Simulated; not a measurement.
**Run report: B$_{2}$O$_{3}$, single-point calculation (part 2 of 2)**

Continued. System: B$_{2}$O$_{3}$ (Cmc2₁, 10 atoms in the cell). Method: DFT, LC-wPBE, plane waves, PAW, no spin polarisation; cutoff 420 eV, 6×6×6 k-mesh, fixed occupations. The structure derives from a Materials Project entry. The geometry comes from this level: r2SCAN.

Geometry of the input (Å; fractional positions):
```
3.9042  -2.3085  0.0000
3.9042  2.3085  0.0000
0.0000  0.0000  4.1320
B  0.3242  0.0059  0.4322
B  0.6758  0.9941  0.9322
B  0.0059  0.3242  0.9322
B  0.9941  0.6758  0.4322
O  0.2453  0.7547  0.4997
O  0.7547  0.2453  0.9997
O  0.6605  0.9212  0.5816
O  0.3395  0.0788  0.0816
O  0.9212  0.6605  0.0816
O  0.0788  0.3395  0.5816
```

```
hybrid outer 3: dexx = +4.282e-9 eV, tail = 1.81e-9 eV, Δε = 6.59e-5 eV (about 9.56e-6 eV left of the loop's levels), ΔF = 1.56e-4 eV/Å (tail 1.61e-4)
the search or the solves at the SCF's close seem to have found levels that the self-consistency loop had missed (the run counts 3). By its estimate they hold under 1e-12 electrons; where the run keeps them, the occupations were computed again with them
hybrid SCF converged: 3 outer / 15 inner (+2 warm-up), last move |dexx| = 4.28e-9 eV, tail = 1.81e-9 eV
Stability not checked: this state was not tested for a lower state beside it, because the functional holds exact exchange (a hybrid, or Hartree-Fock), whose exchange loop this test does not read (fock_operator; see scf.lower_state_search)
Free energy (F): -4044.603409 eV
Frozen-core exchange: fock
Harris-Foulkes:  -4044.603409 eV  (|F-HF|=3.00e-11)
Internal energy: -4044.603409 eV  (E = F + TS)
E sigma→0 (E₀):  -4044.603409 eV
Fermi energy:    1.350177 eV
--- Per-component energies (eV) ---
  E_band       = -360.503414
  E_kinetic    = 1266.051917
  E_local      = -2428.886833  (includes V_loc(G=0)·N_el)
  E_nonlocal   = 334.101337
  E_hartree    = 836.833347
  E_xc         = -348.231111
  E_vxc        = -490.564567  (∫ρ·V_xc dr)
  E_exx        = -259.543037  (= α·E_x^exact, valence–valence)
  E_paw        = -1240.166539  (= ΣΔE_a)
  E_vpaw       = -195.801610  (= ΣTr[D̂ρ^β])
  E_aug_tail   = 0.015786  (compensation charges beyond the density's cutoff)
  E_ewald      = -2204.774356
  E_core_change = -0.003920  (= ΣΔE_core)
  E_smearing   = -0.000000  (= −TS)
  E_closure    = 0.000000  (closes the sum)
  Σ components = -4044.603409   (vs F -4044.603409, Δ=0.00e0)
--- Forces (eV/Å), atoms counted from 1 ---
  atom   1  B      0.11838501     0.04114903     0.00478167
  atom   2  B     -0.11838501    -0.04114903     0.00478167
  atom   3  B      0.11838501    -0.04114903     0.00478167
  atom   4  B     -0.11838501     0.04114903     0.00478167
  atom   5  O      0.00000000     0.05811668    -0.01509063
  atom   6  O      0.00000000    -0.05811668    -0.01509063
  atom   7  O     -0.02232070    -0.03234560     0.00274300
  atom   8  O      0.02232070     0.03234560     0.00274300
  atom   9  O     -0.02232070     0.03234560     0.00274300
  atom  10  O      0.02232070    -0.03234560     0.00274300
  max |Σ_I F_I| component: 8.26e-5 eV/Å
--- Stress (GPa, compression-positive) ---
       -1.083657       0.000000       0.000000
        0.000000      -2.065905      -0.000000
        0.000000      -0.000000      -2.055448
  P = ⅓ Tr σ = -1.7350 GPa (-17.350 kbar)
--- Band table (eV; the first three rows and the last of 52) ---
  k-point 0: bands = ["-22.6509", "-19.3052", "-19.1682", "-18.9291", "-17.9786", "-17.8563", "-9.7172", "-9.2320", "-8.9828", "-7.3149", "-6.7689", "-5.8912", "-4.7451", "-4.7299", "-3.8620", "-2.9854", "-0.7997", "-0.7393", "-0.2401", "-0.1462", "-0.1433", "0.7102", "1.0024", "1.1468", "17.8518", "18.6486", "19.1716", "20.2123", "20.5058", "21.8955"]
  k-point 1: bands = ["-22.4996", "-19.6897", "-19.1316", "-18.9225", "-17.9085", "-17.8448", "-9.4887", "-9.3851", "-9.1319", "-7.2829", "-6.6517", "-5.5503", "-4.7014", "-4.2632", "-4.1618", "-3.1889", "-1.1339", "-0.6629", "-0.2777", "-0.1926", "0.1633", "0.3675", "1.0669", "1.1125", "18.3483", "18.9055", "19.4320", "20.1008", "20.3854", "21.6360"]
  k-point 2: bands = ["-22.0566", "-20.5065", "-19.0446", "-18.9212", "-17.8309", "-17.8205", "-9.9674", "-9.9642", "-7.6619", "-6.9843", "-6.3395", "-5.7999", "-4.7726", "-3.9769", "-3.8706", "-3.5124", "-1.5792", "-1.2108", "-0.4854", "-0.2828", "0.3137", "0.6116", "1.0840", "1.2604", "19.0715", "19.1209", "19.4770", "19.5573", "20.7287", "21.3828"]
  k-point 51: bands = ["-20.9043", "-20.9043", "-19.2989", "-19.2989", "-18.3974", "-18.3974", "-9.1824", "-9.1824", "-6.7600", "-6.7600", "-4.9809", "-4.9809", "-4.8134", "-4.8134", "-3.9438", "-3.9438", "-2.1056", "-2.1056", "-0.4772", "-0.4772", "-0.1133", "-0.1133", "0.7618", "0.7618", "19.0099", "19.0099", "19.2084", "19.2084", "21.5616", "21.5616"]
```

**File rho_z.tsv**
```
# z_ang	rho[e/angstrom^3]
# format = dft-planar-average/11
# lattice	3.904163762	-2.308452992	0.000000000
# lattice	3.904163762	2.308452992	0.000000000
# lattice	0.000000000	0.000000000	4.132015824
# sites	10
# site	5	1.288786520	-0.734687287	1.785845050
# site	5	6.519541005	0.734687287	3.851852962
# site	5	1.288786520	0.734687287	3.851852962
# site	5	6.519541005	-0.734687287	1.785845050
# site	8	3.904163762	1.175697371	2.064807511
# site	8	3.904163762	-1.175697371	4.130815423
# site	8	6.175327423	0.601933682	2.403375480
# site	8	1.633000101	-0.601933682	0.337367568
# site	8	6.175327423	-0.601933682	0.337367568
# site	8	1.633000101	0.601933682	2.403375480
0.000000	1.050506e0
0.137734	1.168488e0
0.275468	1.162203e0
0.413202	1.028643e0
0.550935	8.228518e-1
0.688669	6.067781e-1
0.826403	4.254308e-1
0.964137	3.071867e-1
1.101871	2.496179e-1
1.239605	2.386440e-1
1.377339	2.688953e-1
1.515072	3.448114e-1
1.652806	4.759372e-1
1.790540	6.561921e-1
1.928274	8.608089e-1
2.066008	1.050506e0
2.203742	1.168488e0
2.341476	1.162203e0
2.479209	1.028643e0
2.616943	8.228518e-1
2.754677	6.067781e-1
2.892411	4.254308e-1
3.030145	3.071867e-1
3.167879	2.496179e-1
3.305613	2.386440e-1
3.443347	2.688953e-1
3.581080	3.448114e-1
3.718814	4.759372e-1
3.856548	6.561921e-1
3.994282	8.608089e-1
```

**File v_z.tsv**
```
# z_ang	v_es[eV]	v_tot[eV]
# format = dft-planar-average/11
# xc	lc_wpbe
# density_cutoff_ev	1680
# datasets	B=:simpson_from_first_knot:soft:fock:shift=0	O=:simpson_from_first_knot:soft:fock:shift=0
# lattice	3.904163762	-2.308452992	0.000000000
# lattice	3.904163762	2.308452992	0.000000000
# lattice	0.000000000	0.000000000	4.132015824
# sites	10
# site	5	1.288786520	-0.734687287	1.785845050
# site	5	6.519541005	0.734687287	3.851852962
# site	5	1.288786520	0.734687287	3.851852962
# site	5	6.519541005	-0.734687287	1.785845050
# site	8	3.904163762	1.175697371	2.064807511
# site	8	3.904163762	-1.175697371	4.130815423
# site	8	6.175327423	0.601933682	2.403375480
# site	8	1.633000101	-0.601933682	0.337367568
# site	8	6.175327423	-0.601933682	0.337367568
# site	8	1.633000101	0.601933682	2.403375480
0.000000	-3.937220e0	-1.225317e1
0.137734	-3.138794e0	-1.159359e1
0.275468	-1.475989e0	-9.784919e0
0.413202	6.176976e-1	-7.259569e0
0.550935	2.950761e0	-4.211866e0
0.688669	5.286237e0	-1.059059e0
0.826403	7.123971e0	1.599321e0
0.964137	8.460709e0	3.490195e0
1.101871	8.498797e0	3.694581e0
1.239605	7.112536e0	2.332652e0
1.377339	4.994509e0	-2.973469e-2
1.515072	2.351567e0	-3.255824e0
1.652806	7.410508e-2	-6.301849e0
1.790540	-1.967764e0	-9.182941e0
1.928274	-3.563268e0	-1.145509e1
2.066008	-3.937220e0	-1.225317e1
2.203742	-3.138794e0	-1.159359e1
2.341476	-1.475989e0	-9.784919e0
2.479209	6.176976e-1	-7.259569e0
2.616943	2.950761e0	-4.211866e0
2.754677	5.286237e0	-1.059059e0
2.892411	7.123971e0	1.599321e0
3.030145	8.460709e0	3.490195e0
3.167879	8.498797e0	3.694581e0
3.305613	7.112536e0	2.332652e0
3.443347	4.994509e0	-2.973469e-2
3.581080	2.351567e0	-3.255824e0
3.718814	7.410508e-2	-6.301849e0
3.856548	-1.967764e0	-9.182941e0
3.994282	-3.563268e0	-1.145509e1
```

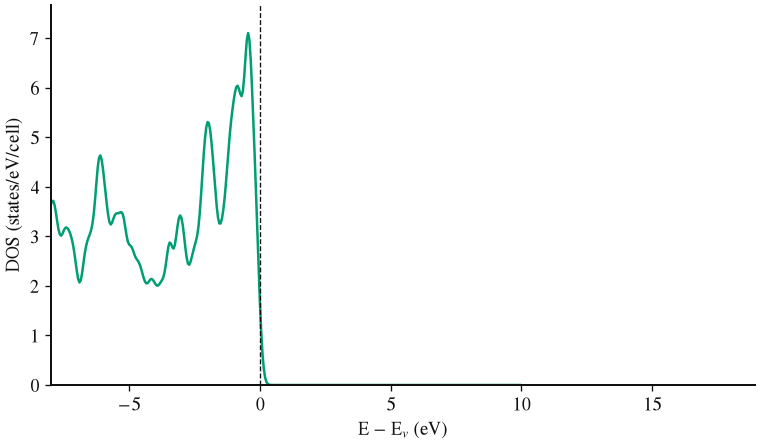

*Density of states (the curve is built from the levels of the k mesh with Gaussians 0.3 eV wide, which also blur the band edges), with energies from the valence-band top.*

There is a gap of 16.50 eV on the k-point mesh. Small ripples come from the finite k-point mesh.

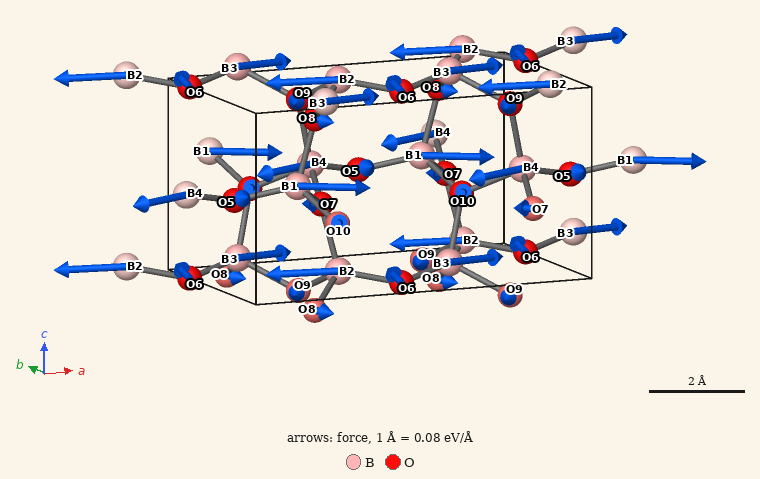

*Forces on the atoms as blue arrows (ball-and-stick view of the cell 2 times as large as that of the calculation, set on its symmetry axes, seen slightly off an axis; neighbours outside the cell are drawn fainter; atoms are numbered from 1 in the order of the input).*

The largest act on all 4 B atoms (0.13 eV/Å); O5, O6 (0.06 eV/Å); O7, O8, O9, O10 (0.04 eV/Å). The geometry is not a stationary point of this energy.

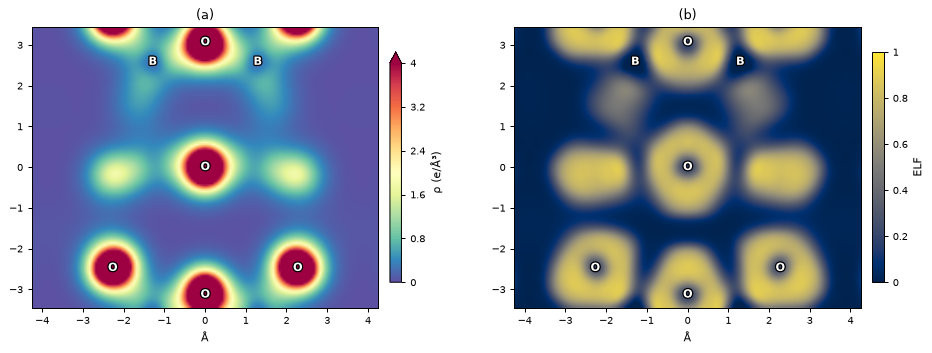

*(a) valence charge density (pseudo); (b) electron localisation function on the (011) plane of the conventional cell.*

The section cuts through B and O sites. Away from the nuclei the density in this plane falls to 0.02 e/Å³ at its lowest. The plotted fields are those of the smooth pseudo-waves, so they aren't physical inside the PAW spheres.

**Key numbers**

- outcome: converged
- space group (tolerance 0.01 Å): Cmc2₁ (36)
- electrons treated: 48
- free energy: −4044.6034 eV
- Fermi energy: 1.350 eV
- gap on the k-point mesh: 16.50 eV
- pressure: −1.74 GPa
- largest force (length of the vector): 0.125 eV/Å
- wall time: 1.9 min (CPU time 6.4 min)
- peak memory: 3.2 GiB

**Notes**

Warnings of the run: the exchange loop's threshold is looser than advised for the stress; the SCF threshold is looser than advised for the printed stress.

Hardware used: 4 threads of Intel Xeon at 2.7 GHz. The host was shared, and the program was a development build.
